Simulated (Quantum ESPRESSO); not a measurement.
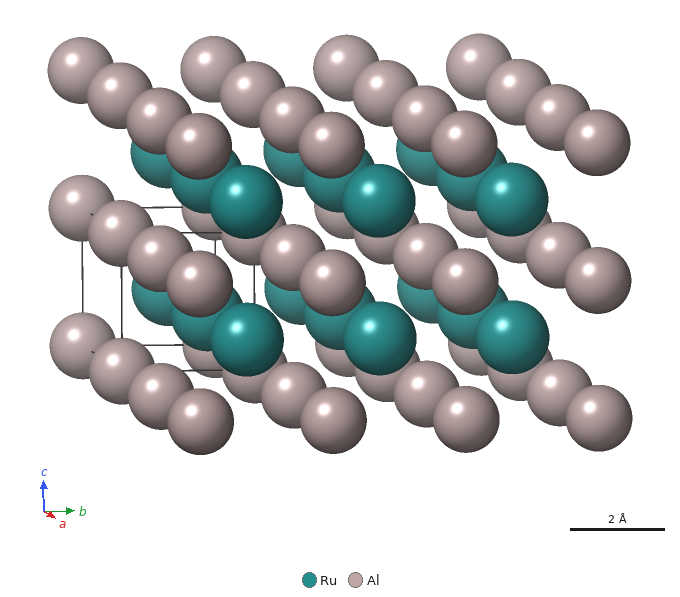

The input geometry (spheres-only view of the cell of the calculation, repeated 3 × 3 × 2, seen slightly off an axis).

# Projected density-of-states run, with input and output: AlRu (part 1 of 2)

The run: projected density-of-states run of AlRu (P-1, 2 atoms in the cell). Method and program: Kohn-Sham DFT of a periodic cell, r2SCAN with D3(BJ), PseudoDojo 0.5 SR PBE stringent, spin-polarised (Quantum ESPRESSO 7.5).

The structure derives from an entry of the Crystallography Open Database.

### The input
```
&CONTROL
  calculation = 'scf'
  prefix = 'pwscf'
  outdir = './tmp'
  pseudo_dir = './pseudo'
  tprnfor = .true.
  disk_io = 'low'
/
&SYSTEM
  ibrav = 0
  nat = 2
  ntyp = 2
  ecutwfc = 84
  nbnd = 19
  input_dft = 'r2scan'
  occupations = 'smearing'
  smearing = 'fd'
  degauss = 0.00367493
  nspin = 2
  starting_magnetization(1) = -0.0319
  starting_magnetization(2) = 0
  vdw_corr = 'grimme-d3'
  dftd3_version = 4
  nosym = .true.
/
&ELECTRONS
  conv_thr = 1d-08
  electron_maxstep = 120
  mixing_beta = 0.3
  diagonalization = 'rmm-davidson'
/
ATOMIC_SPECIES
Ru   101.0700 Ru.upf
Al    26.9815 Al.upf
CELL_PARAMETERS angstrom
   3.0642780000    0.0097460000   -0.0395880000
   0.0097460000    2.9402690000   -0.0605930000
  -0.0395880000   -0.0605930000    2.9734200000
ATOMIC_POSITIONS crystal
Ru     0.5000000000    0.5000000000    0.5000000000
Al     0.0000000000    0.0000000000    0.0000000000
K_POINTS automatic
4 4 4 0 0 0
```

### File nscf.in
```
&CONTROL
  calculation = 'nscf'
  prefix = 'pwscf'
  outdir = './tmp'
  pseudo_dir = './pseudo'
  disk_io = 'low'
/
&SYSTEM
  ibrav = 0
  nat = 2
  ntyp = 2
  ecutwfc = 84
  nbnd = 19
  input_dft = 'r2scan'
  occupations = 'tetrahedra_opt'
  nspin = 2
  starting_magnetization(1) = -0.0319
  starting_magnetization(2) = 0
  vdw_corr = 'grimme-d3'
  dftd3_version = 4
  nosym = .true.
/
&ELECTRONS
  conv_thr = 1d-08
  electron_maxstep = 120
  mixing_beta = 0.3
  diagonalization = 'rmm-davidson'
/
ATOMIC_SPECIES
Ru   101.0700 Ru.upf
Al    26.9815 Al.upf
CELL_PARAMETERS angstrom
   3.0642780000    0.0097460000   -0.0395880000
   0.0097460000    2.9402690000   -0.0605930000
  -0.0395880000   -0.0605930000    2.9734200000
ATOMIC_POSITIONS crystal
Ru     0.5000000000    0.5000000000    0.5000000000
Al     0.0000000000    0.0000000000    0.0000000000
K_POINTS automatic
6 6 6 0 0 0
```

### File projwfc.in
```
&PROJWFC
  prefix = 'pwscf'
  outdir = './tmp'
  filpdos = 'p'
  Emin = 2
  Emax = 27
  DeltaE = 0.05
/
```

Hardware: 1 thread of Arm Neoverse V2, 24 GiB of memory available, shared host.

Run as:
```bash
OMP_NUM_THREADS=1 pw.x -in pw.in > pw.out
OMP_NUM_THREADS=1 pw.x -in nscf.in > nscf.out
OMP_NUM_THREADS=1 projwfc.x -in projwfc.in > projwfc.out
```

### Output
```
This program is part of the open-source Quantum ESPRESSO suite
     for quantum simulation of materials; please cite
         "P. Giannozzi et al., J. Phys.:Condens. Matter 21 395502 (2009);
         "P. Giannozzi et al., J. Phys.:Condens. Matter 29 465901 (2017);
         "P. Giannozzi et al., J. Chem. Phys. 152 154105 (2020);
          URL
     in publications or presentations arising from this work. More details at

     IMPORTANT: XC functional enforced from input :
     Exchange-correlation= R2SCAN
                           (   0   0   0   0   0 497 498)
     Any further DFT definition will be discarded
     Please, verify this is what you really want

     Message from routine setup :
     BEWARE: nonlinear core correction is not consistent with meta-GGA

     G-vector sticks info
     --------------------
     sticks:   dense  smooth     PW     G-vecs:    dense   smooth      PW
     Sum         861     861    259                18819    18819    3173

     Using Slab Decomposition

     bravais-lattice index     =            0
     lattice parameter (alat)  =       5.7912  a.u.
     unit-cell volume          =     180.6788 (a.u.)^3
     number of atoms/cell      =            2
     number of atomic types    =            2
     number of electrons       =        19.00
     number of Kohn-Sham states=           19
     kinetic-energy cutoff     =      84.0000  Ry
     charge density cutoff     =     336.0000  Ry
     scf convergence threshold =      1.0E-08
     mixing beta               =       0.3000
     number of iterations used =            8  plain     mixing
     Exchange-correlation= R2SCAN
                           (   0   0   0   0   0 497 498)

     celldm(1)=   5.791159  celldm(2)=   0.000000  celldm(3)=   0.000000
     celldm(4)=   0.000000  celldm(5)=   0.000000  celldm(6)=   0.000000

     crystal axes: (cart. coord. in units of alat)
               a(1) = (   0.999912   0.003180  -0.012918 )
               a(2) = (   0.003180   0.959446  -0.019772 )
               a(3) = (  -0.012918  -0.019772   0.970263 )

     reciprocal axes: (cart. coord. in units 2 pi/alat)
               b(1) = (  1.000269 -0.003042  0.013256 )
               b(2) = ( -0.003042  1.042715  0.021208 )
               b(3) = (  0.013256  0.021208  1.031257 )

     PseudoPot. # 1 for Ru read from file:
     Ru.upf
     Pseudo is Norm-conserving + core correction, Zval = 16.0
     Generated using ONCVPSP code by D. R. Hamann
     Using radial grid of 1584 points,  6 beta functions with:
                l(1) =   0
                l(2) =   0
                l(3) =   1
                l(4) =   1
                l(5) =   2
                l(6) =   2

     PseudoPot. # 2 for Al read from file:
     Al.upf
     Pseudo is Norm-conserving + core correction, Zval =  3.0
     Generated using ONCVPSP code by D. R. Hamann
     Using radial grid of 1876 points,  6 beta functions with:
                l(1) =   0
                l(2) =   0
                l(3) =   1
                l(4) =   1
                l(5) =   2
                l(6) =   2

     atomic species   valence    mass     pseudopotential
     Ru               16.00   101.07000     Ru( 1.00)
     Al                3.00    26.98150     Al( 1.00)

     Starting magnetic structure
     atomic species   magnetization
     Ru             -0.032
     Al              0.000

     No symmetry found

   Cartesian axes

     site n.     atom                  positions (alat units)
         1        Ru     tau(   1) = (   0.4950868   0.4714269   0.4687866  )
         2        Al     tau(   2) = (   0.0000000   0.0000000   0.0000000  )

     --------------------------------------------
     DFT-D3 Dispersion Correction (3-body terms):
     --------------------------------------------
       Reference C6 values for interpolation:

         atom   Coordination number   C6
         Al         0.000          1081.08
         Al         0.965           875.51
         Al         1.931           513.50
         Al         2.915           307.19
         Ru         0.000          1196.40
         Ru         1.858           758.53
         Ru         8.889           478.01

       Values used:

         atom   Coordination number  R0_AB[au]  C6      C8
         Ru        10.795            3.271    478.01  48511.62
         Al        10.795            3.789    307.19  29441.29

         Molecular C6 ( Ry / a.u.^6 ) =      1537.38

     number of k points=    36  Fermi-Dirac smearing, width (Ry)=  0.0037
                       cart. coord. in units 2pi/alat
        k(    1) = (   0.0000000   0.0000000   0.0000000), wk =   0.0156250
        k(    2) = (   0.0033139   0.0053020   0.2578142), wk =   0.0312500
        k(    3) = (  -0.0066278  -0.0106041  -0.5156283), wk =   0.0156250
        k(    4) = (  -0.0007606   0.2606789   0.0053020), wk =   0.0312500
        k(    5) = (   0.0025533   0.2659809   0.2631162), wk =   0.0312500
        k(    6) = (  -0.0073884   0.2500748  -0.5103263), wk =   0.0312500
        k(    7) = (  -0.0040745   0.2553768  -0.2525121), wk =   0.0312500
        k(    8) = (   0.0015212  -0.5213577  -0.0106041), wk =   0.0156250
        k(    9) = (   0.0048351  -0.5160557   0.2472101), wk =   0.0312500
        k(   10) = (  -0.0051066  -0.5319618  -0.5262324), wk =   0.0156250
        k(   11) = (   0.2500674  -0.0007606   0.0033139), wk =   0.0312500
        k(   12) = (   0.2533812   0.0045414   0.2611280), wk =   0.0312500
        k(   13) = (   0.2434396  -0.0113647  -0.5123144), wk =   0.0312500
        k(   14) = (   0.2467535  -0.0060626  -0.2545003), wk =   0.0312500
        k(   15) = (   0.2493068   0.2599183   0.0086159), wk =   0.0312500
        k(   16) = (   0.2526206   0.2652203   0.2664301), wk =   0.0312500
        k(   17) = (   0.2426790   0.2493142  -0.5070124), wk =   0.0312500
        k(   18) = (   0.2459929   0.2546162  -0.2491982), wk =   0.0312500
        k(   19) = (   0.2515886  -0.5221183  -0.0072902), wk =   0.0312500
        k(   20) = (   0.2549024  -0.5168163   0.2505240), wk =   0.0312500
        k(   21) = (   0.2449608  -0.5327224  -0.5229185), wk =   0.0312500
        k(   22) = (   0.2482747  -0.5274204  -0.2651044), wk =   0.0312500
        k(   23) = (   0.2508280  -0.2614395  -0.0019882), wk =   0.0312500
        k(   24) = (   0.2541418  -0.2561374   0.2558260), wk =   0.0312500
        k(   25) = (   0.2442002  -0.2720435  -0.5176165), wk =   0.0312500
        k(   26) = (   0.2475141  -0.2667415  -0.2598023), wk =   0.0312500
        k(   27) = (  -0.5001347   0.0015212  -0.0066278), wk =   0.0156250
        k(   28) = (  -0.4968208   0.0068232   0.2511864), wk =   0.0312500
        k(   29) = (  -0.5067625  -0.0090829  -0.5222561), wk =   0.0156250
        k(   30) = (  -0.5008953   0.2622001  -0.0013257), wk =   0.0312500
        k(   31) = (  -0.4975814   0.2675021   0.2564884), wk =   0.0312500
        k(   32) = (  -0.5075231   0.2515960  -0.5169540), wk =   0.0312500
        k(   33) = (  -0.5042092   0.2568980  -0.2591399), wk =   0.0312500
        k(   34) = (  -0.4986135  -0.5198365  -0.0172319), wk =   0.0156250
        k(   35) = (  -0.4952996  -0.5145345   0.2405823), wk =   0.0312500
        k(   36) = (  -0.5052413  -0.5304406  -0.5328602), wk =   0.0156250

     Dense  grid:    18819 G-vectors     FFT dimensions: (  36,  36,  36)

     WARNING: libxc functional with ID  497 depends
      on external parameters: check the user_guide of
      QE if you need to modify them or to check their
      default values.

     WARNING: libxc functional with ID  498 depends
      on external parameters: check the user_guide of
      QE if you need to modify them or to check their
      default values.
     Generating pointlists ...
     new r_m :   0.3419 (alat units)  1.9802 (a.u.) for type    1
     new r_m :   0.3419 (alat units)  1.9802 (a.u.) for type    2

     Initial potential from superposition of free atoms

     starting charge      18.9968, renormalised to      19.0000
     Starting wfcs are   14 randomized atomic wfcs +    5 random wfcs

     Self-consistent Calculation

     iteration #  1     ecut=    84.00 Ry     beta= 0.30
     Davidson diagonalization with overlap
     ethr =  1.00E-02,  avg # of iterations =  6.3

     total energy              =    -192.85646309 Ry
     estimated scf accuracy    <       7.15489963 Ry

     total magnetization       =    -0.19 Bohr mag/cell
     absolute magnetization    =     0.20 Bohr mag/cell

     iteration #  2     ecut=    84.00 Ry     beta= 0.30
     Davidson diagonalization with overlap
     ethr =  1.00E-02,  avg # of iterations =  1.0

     total energy              =    -192.94667013 Ry
     estimated scf accuracy    <       2.91551956 Ry

     total magnetization       =    -0.14 Bohr mag/cell
     absolute magnetization    =     0.21 Bohr mag/cell

     iteration #  3     ecut=    84.00 Ry     beta= 0.30
     RMM-DIIS diagonalization
     ethr =  1.00E-02,  avg # of iterations =  2.5

     total energy              =    -192.96072032 Ry
     estimated scf accuracy    <       0.50827070 Ry

     total magnetization       =    -0.11 Bohr mag/cell
     absolute magnetization    =     0.18 Bohr mag/cell

     iteration #  4     ecut=    84.00 Ry     beta= 0.30
     RMM-DIIS diagonalization
     ethr =  2.68E-03,  avg # of iterations =  2.5

     total energy              =    -192.96220511 Ry
     estimated scf accuracy    <       0.00198178 Ry

     total magnetization       =    -0.09 Bohr mag/cell
     absolute magnetization    =     0.14 Bohr mag/cell

     iteration #  5     ecut=    84.00 Ry     beta= 0.30
     Davidson diagonalization with overlap
     ethr =  1.04E-05,  avg # of iterations =  6.0

     total energy              =    -192.96118058 Ry
     estimated scf accuracy    <       0.00045848 Ry

     total magnetization       =    -0.07 Bohr mag/cell
     absolute magnetization    =     0.12 Bohr mag/cell

     iteration #  6     ecut=    84.00 Ry     beta= 0.30
     RMM-DIIS diagonalization
     ethr =  2.41E-06,  avg # of iterations =  2.5

     total energy              =    -192.95973067 Ry
     estimated scf accuracy    <       0.00020630 Ry

     total magnetization       =    -0.06 Bohr mag/cell
     absolute magnetization    =     0.09 Bohr mag/cell

     iteration #  7     ecut=    84.00 Ry     beta= 0.30
     RMM-DIIS diagonalization
     ethr =  1.09E-06,  avg # of iterations =  2.6

     total energy              =    -192.95887906 Ry
     estimated scf accuracy    <       0.00021877 Ry

     total magnetization       =    -0.05 Bohr mag/cell
     absolute magnetization    =     0.08 Bohr mag/cell

     iteration #  8     ecut=    84.00 Ry     beta= 0.30
     RMM-DIIS diagonalization
     ethr =  1.09E-06,  avg # of iterations =  2.8

     total energy              =    -192.95939893 Ry
     estimated scf accuracy    <       0.00043243 Ry

     total magnetization       =    -0.02 Bohr mag/cell
     absolute magnetization    =     0.03 Bohr mag/cell

     iteration #  9     ecut=    84.00 Ry     beta= 0.30
     RMM-DIIS diagonalization
     ethr =  1.09E-06,  avg # of iterations =  2.5

     total energy              =    -192.95960634 Ry
     estimated scf accuracy    <       0.00008940 Ry

     total magnetization       =    -0.02 Bohr mag/cell
     absolute magnetization    =     0.03 Bohr mag/cell

     iteration # 10     ecut=    84.00 Ry     beta= 0.30
     Davidson diagonalization with overlap
     ethr =  4.71E-07,  avg # of iterations =  2.0

     total energy              =    -192.95944542 Ry
     estimated scf accuracy    <       0.00000410 Ry

     total magnetization       =    -0.01 Bohr mag/cell
     absolute magnetization    =     0.02 Bohr mag/cell

     iteration # 11     ecut=    84.00 Ry     beta= 0.30
     RMM-DIIS diagonalization
     ethr =  2.16E-08,  avg # of iterations =  2.6

     total energy              =    -192.96016534 Ry
     estimated scf accuracy    <       0.00000888 Ry

     total magnetization       =    -0.02 Bohr mag/cell
     absolute magnetization    =     0.02 Bohr mag/cell

     iteration # 12     ecut=    84.00 Ry     beta= 0.30
     RMM-DIIS diagonalization
     ethr =  2.16E-08,  avg # of iterations =  3.1

     total energy              =    -192.96023774 Ry
     estimated scf accuracy    <       0.00000069 Ry

     total magnetization       =    -0.00 Bohr mag/cell
     absolute magnetization    =     0.00 Bohr mag/cell

     iteration # 13     ecut=    84.00 Ry     beta= 0.30
     RMM-DIIS diagonalization
     ethr =  3.62E-09,  avg # of iterations =  2.6

     total energy              =    -192.96015982 Ry
     estimated scf accuracy    <       0.00000063 Ry

     total magnetization       =    -0.00 Bohr mag/cell
     absolute magnetization    =     0.00 Bohr mag/cell

     iteration # 14     ecut=    84.00 Ry     beta= 0.30
     RMM-DIIS diagonalization
     ethr =  3.31E-09,  avg # of iterations =  2.7

     total energy              =    -192.96017876 Ry
     estimated scf accuracy    <       0.00000023 Ry

     total magnetization       =    -0.00 Bohr mag/cell
     absolute magnetization    =     0.00 Bohr mag/cell

     iteration # 15     ecut=    84.00 Ry     beta= 0.30
     Davidson diagonalization with overlap
     ethr =  1.21E-09,  avg # of iterations =  2.0

     total energy              =    -192.96017709 Ry
     estimated scf accuracy    <       0.00000004 Ry

     total magnetization       =    -0.00 Bohr mag/cell
     absolute magnetization    =     0.00 Bohr mag/cell

     iteration # 16     ecut=    84.00 Ry     beta= 0.30
     RMM-DIIS diagonalization
     ethr =  2.31E-10,  avg # of iterations =  2.5

     total energy              =    -192.96017741 Ry
     estimated scf accuracy    <       0.00000002 Ry

     total magnetization       =    -0.00 Bohr mag/cell
     absolute magnetization    =     0.00 Bohr mag/cell

     iteration # 17     ecut=    84.00 Ry     beta= 0.30
     RMM-DIIS diagonalization
     ethr =  1.24E-10,  avg # of iterations =  2.7
```

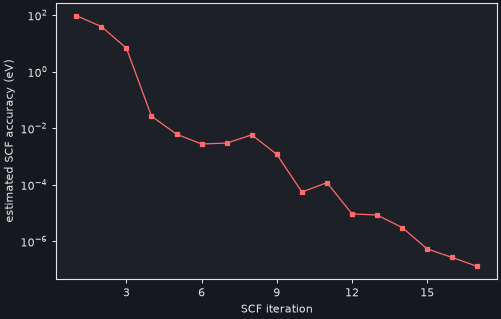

Convergence of the self-consistent field: estimated SCF accuracy against the iteration. The field takes 17 iterations in all.

```
     Magnetic moment per site  (integrated on atomic sphere of radius R)
     atom   1 (R=0.342)  charge= 13.7136  magn= -0.0001
     atom   2 (R=0.342)  charge=  1.2713  magn= -0.0000

     End of self-consistent calculation

 ------ SPIN UP ------------

          k = 0.0000 0.0000 0.0000 (  2357 PWs)   bands (ev):

   -55.7287 -25.4229 -25.3803 -25.3363   6.4594  12.7843  12.8256  16.5649
    16.7833  16.9584  22.7279  23.7205  24.0998  28.4632  28.5653  33.7363
    36.6043  37.1016  38.0634

          k = 0.0033 0.0053 0.2578 (  2351 PWs)   bands (ev):

   -55.7175 -25.5116 -25.4083 -25.3348   7.7106  12.9951  13.2066  15.4238
    15.8936  16.8777  20.3396  24.9233  26.0425  26.3976  30.6462  34.1595
    35.0158  37.7608  38.4255

          k =-0.0066-0.0106-0.5156 (  2350 PWs)   bands (ev):

   -55.7064 -25.6474 -25.3959 -25.3240  10.4559  11.1308  13.6713  14.5711
    15.1192  17.0065  19.3575  24.4987  28.0123  29.1036  30.5199  31.3130
    31.4451  34.6787  37.2862

          k =-0.0008 0.2607 0.0053 (  2352 PWs)   bands (ev):

   -55.7159 -25.5058 -25.4082 -25.3527   7.7320  13.0725  13.2332  15.4364
    15.8219  16.7914  20.5367  24.9489  25.7623  26.3947  30.5717  34.2962
    34.9168  37.9773  38.3545

          k = 0.0026 0.2660 0.2631 (  2356 PWs)   bands (ev):

   -55.7049 -25.5101 -25.4728 -25.3940   8.9278  13.0576  13.7118  15.1285
    15.4401  15.9009  20.6547  22.6398  26.8586  27.1983  32.3871  33.2115
    33.8120  35.5476  36.1887

          k =-0.0074 0.2501-0.5103 (  2351 PWs)   bands (ev):

   -55.6940 -25.6269 -25.4721 -25.3816  10.7589  11.7613  14.4419  14.8304
    15.1398  15.9152  19.1721  24.5898  25.4468  28.9655  29.2488  31.1242
    34.5015  35.8223  36.4680

          k =-0.0041 0.2554-0.2525 (  2342 PWs)   bands (ev):

   -55.7049 -25.5004 -25.4785 -25.3939   8.7215  13.0498  13.9805  14.9020
    15.6128  15.7812  20.7224  23.3827  26.5555  26.9096  31.6101  33.3348
    33.9301  35.9058  36.4998

          k = 0.0015-0.5214-0.0106 (  2354 PWs)   bands (ev):

   -55.7031 -25.6566 -25.3939 -25.3404  10.4794  11.2696  13.7352  14.5412
    14.9947  16.9369  19.5608  24.5109  28.0121  28.8100  30.5800  31.2072
    31.4772  34.4868  36.9945

          k = 0.0048-0.5161 0.2472 (  2352 PWs)   bands (ev):

   -55.6924 -25.6379 -25.4745 -25.3796  10.8081  11.7625  14.4420  14.7995
    15.1478  15.9149  19.3125  24.5029  25.3562  29.0301  29.3059  31.0113
    34.3554  35.5865  36.5726

          k =-0.0051-0.5320-0.5262 (  2362 PWs)   bands (ev):

   -55.6818 -25.6217 -25.6021 -25.3672  10.3391  13.4742  15.0604  15.1124
    15.1201  15.7769  18.5264  22.7912  24.0617  28.0170  31.3136  31.9494
    33.4744  35.8306  36.6466

          k = 0.2501-0.0008 0.0033 (  2340 PWs)   bands (ev):

   -55.7208 -25.5276 -25.3725 -25.3277   7.6528  12.7907  13.1811  15.5960
    15.8938  17.0370  19.8005  25.7088  26.0823  26.3178  30.7329  34.4182
    35.0650  37.0214  38.3650

          k = 0.2534 0.0045 0.2611 (  2339 PWs)   bands (ev):

   -55.7098 -25.5166 -25.4956 -25.3261   8.8038  12.9243  13.6077  14.7837
    15.8745  16.1807  20.4699  22.2983  26.8966  28.0716  32.0665  33.1007
    34.1406  35.8346  36.4163

          k = 0.2434-0.0114-0.5123 (  2343 PWs)   bands (ev):

   -55.6989 -25.6331 -25.4959 -25.3152  10.6226  11.6939  14.2120  14.8957
    15.2946  16.1988  19.1167  24.1769  24.7227  29.4415  30.1124  31.9213
    34.8372  35.0757  37.0770

          k = 0.2468-0.0061-0.2545 (  2342 PWs)   bands (ev):

   -55.7099 -25.5115 -25.4986 -25.3260   8.6725  12.9321  13.7769  14.6444
    15.9796  16.1053  20.4875  22.7760  26.6996  27.8438  31.6331  33.2182
    34.1558  35.8340  36.8784

          k = 0.2493 0.2599 0.0086 (  2348 PWs)   bands (ev):

   -55.7083 -25.5115 -25.4926 -25.3448   8.7483  12.9669  13.7581  14.7508
    15.8488  16.0543  20.5147  22.7523  26.7128  27.7263  31.7868  33.3563
    33.9408  35.6082  36.7676

          k = 0.2526 0.2652 0.2664 (  2350 PWs)   bands (ev):

   -55.6975 -25.5049 -25.4883 -25.4621   9.7590  13.4159  13.5246  15.0275
    15.2241  15.4228  22.3173  22.4271  23.8155  29.3650  29.9546  30.1947
    35.1579  36.0205  40.1041

          k = 0.2427 0.2493-0.5070 (  2349 PWs)   bands (ev):
```

Cost: the Quantum ESPRESSO run behind this (2 atoms in its input) needed 6.5 min of wall time on one thread of Arm Neoverse V2. The machine was shared with other jobs.
